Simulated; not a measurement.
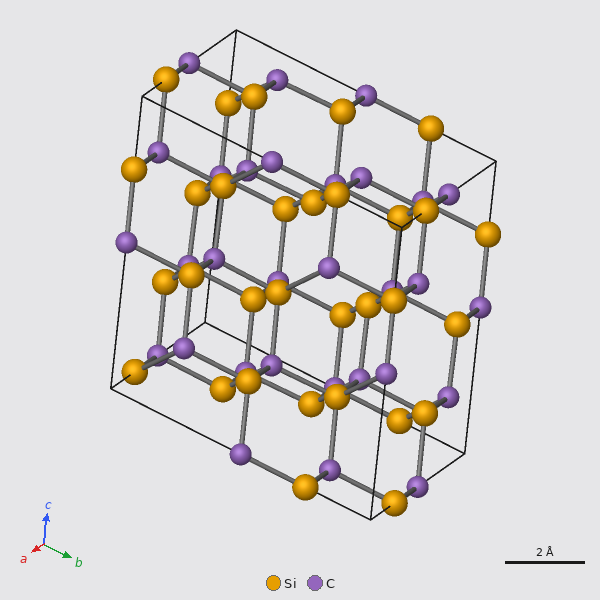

Structure drawing (ball-and-stick), viewed slightly off an axis. The box is the supercell; atoms on or close to its faces, edges and corners are drawn wherever they repeat. The host is SiC, in a cell of 32 sites, and the cell is neutral.

What imperfection does the supercell contain?

A carbon vacancy. Around the empty site lie four Si at about 1.9 Å.

Results below were computed with DFT PBEsol, scalar-relativistic, plane waves, PAW; the settings were cutoff 420 eV, k-point mesh 2×2×2, Gaussian smearing of 0.02 eV, collinear spins.

Is there a net moment in the defective cell?

Yes, a net moment of 0.5 μB per cell in this solution, though bands are partly filled on the k-mesh, so it needn't be a moment of the defect.

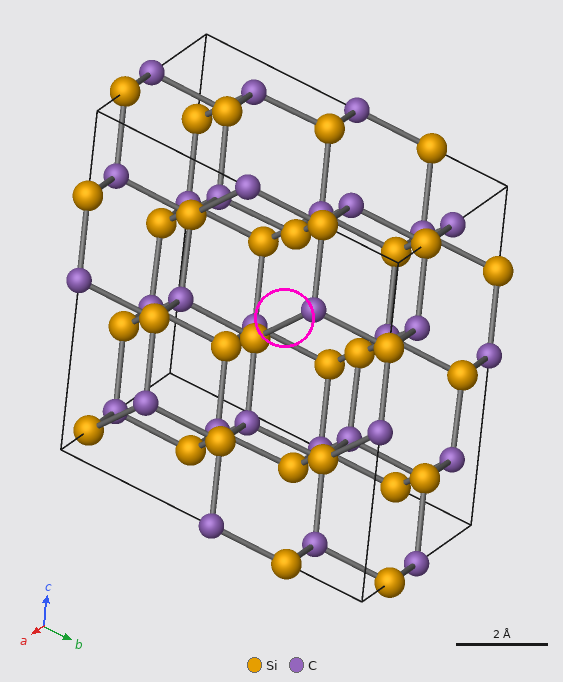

The same cell with a ring at the defect's site.

The atoms were relaxed in the host's cell with DFT PBEsol, scalar-relativistic, plane waves, PAW.

Time and hardware: the PBEsol relaxation behind this (31 atoms in its input) took 32 s of wall time on 8 threads of Arm Neoverse V2, with a peak memory of 1.4 GiB. The machine was shared, so the time is rough. The program was a development build.
